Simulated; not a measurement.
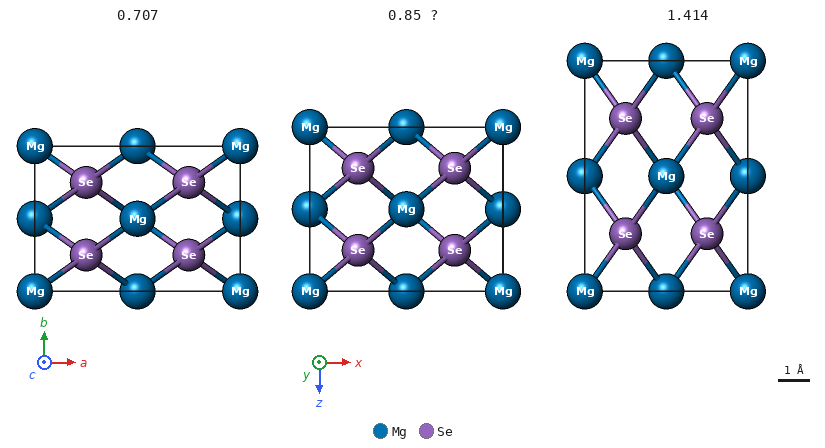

A scan of a crystal of MgSe (F-43m): the ratio of the cell's length along z to its lengths across, counted as 1 for the reference, is changed at fixed volume (a tetragonal or Bain path), with the atoms kept at their fractional coordinates. x, y and z are the Cartesian axes of the input. Style: ball-and-stick. Shown: the conventional cell (4 times the calculation's cell), along the c axis. Lengths and directions refer to the drawn axes.

These are results of DFT r2SCAN, scalar-relativistic, plane waves, PAW, not measurements. Settings: plane-wave cutoff 500 eV; k-point mesh 8 × 8 × 8; occupations gaussian; smearing width 0.05 eV; no spin polarisation. Energies (free energies at the smearing named) are counted from the cell as listed in its source, which wasn't relaxed.

```csv
axial ratio over its reference value,ΔE (meV/atom)
0.707,76.3
0.780,41.9
0.850,?
0.920,6.2
1.000,0.0
1.100,11.9
1.200,52.0
1.300,125.2
1.414,251.9
```

Q: Estimate the missing energy from the other rows, and compare with the calculation.

A: A straight line between the two neighbours gives 24.1 meV/atom. A cubic through the four nearest rows (0.707, 0.780, 0.920, 1.000) gives, with Lagrange weights, (−0.1613)(76.3) + (0.6678)(41.9) + (0.6294)(6.2) + (−0.1359)(0.0) = 19.6 meV/atom. The calculation gives 20.4 meV/atom, so the cubic is 0.8 meV/atom too low and the straight line 3.7 meV/atom too high, as the curve bends upwards here.

The whole profile:

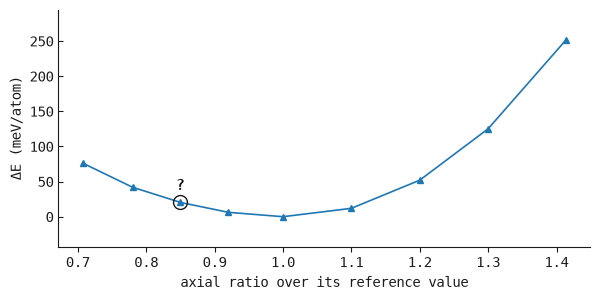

Run times: 9 of the runs behind this (r2SCAN single point; inputs of 2 atoms) needed 2.7 to 5.4 s of wall time each (median 4.8 s), on one thread (processor not recorded). The program was a development build.
